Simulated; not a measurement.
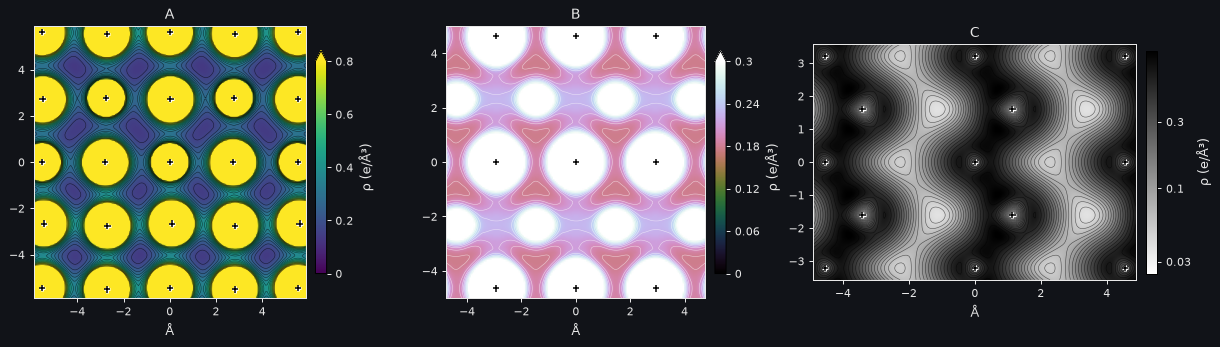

The valence charge density (pseudo) of 3 systems, each on a plane through atoms (crosses mark nuclei in the plane).

Level of theory: DFT PBE, scalar-relativistic, plane waves, PAW.

System 1: FePt3 (interface cell), the (100) plane of the calculation cell. Spin-polarised.

```
CELL_PARAMETERS angstrom
3.91207 0.00000 0.00000
0.00000 5.53251 0.00000
0.00000 0.00000 11.05686
ATOMIC_POSITIONS crystal
Fe 0.00000 0.99404 0.99918
Fe 0.00000 0.49722 0.25050
Pt 0.50000 0.24098 0.11632
Pt 0.50000 0.74818 0.37422
Pt 0.50000 0.74333 0.12512
Pt 0.50000 0.25485 0.36781
Pt 0.00000 0.48994 0.99810
Pt 0.00000 0.99947 0.24491
Pt 0.00000 0.99515 0.50719
Pt 0.00000 0.50667 0.74988
Pt 0.50000 0.25053 0.63009
Pt 0.50000 0.76006 0.87690
Fe 0.50000 0.75278 0.62450
Fe 0.50000 0.25596 0.87582
Pt 0.00000 0.50182 0.50078
Pt 0.00000 0.00902 0.75868
```

System 2: Ti, the (100) plane of the conventional cell. Space group P6₃/mmc; a structure from a database of computed crystals, not necessarily the ambient phase; computed without spin polarisation.

System 3: BP, the (101) plane of the conventional cell. Space group F-43m; a structure from a database of computed crystals, not necessarily the ambient phase.

> Which map belongs to which system?

Panel A is system 1, FePt3: the plane holds Fe and Pt. Fe–Pt (2.66 Å): ρ at the midpoint is about 0.37 e/Å³. Panel B is system 2, Ti: the plane holds Ti. Ti–Ti (2.94 Å): the density is about 0.19 e/Å³ at the midpoint. Panel C is system 3, BP: the plane holds B and P. B–P (1.97 Å): ρ at the midpoint is about 0.89 e/Å³.

Timing: 3 timed runs behind this (PBE cell relaxation; inputs of 2 to 16 atoms) needed 1.9 s to 10 min of wall time each, on 4 to 8 threads of Intel Xeon 6975P-C (Granite Rapids) or Intel Xeon Platinum 8259CL (Skylake/Cascade Lake). Launch command of the longest: `dft run input.yaml --threads 4 --pin off --max-ram 11264MiB --backend cpu --events-out ev --progress --plain --runs-dir out`. The hosts were shared with other jobs. The program was a development build.
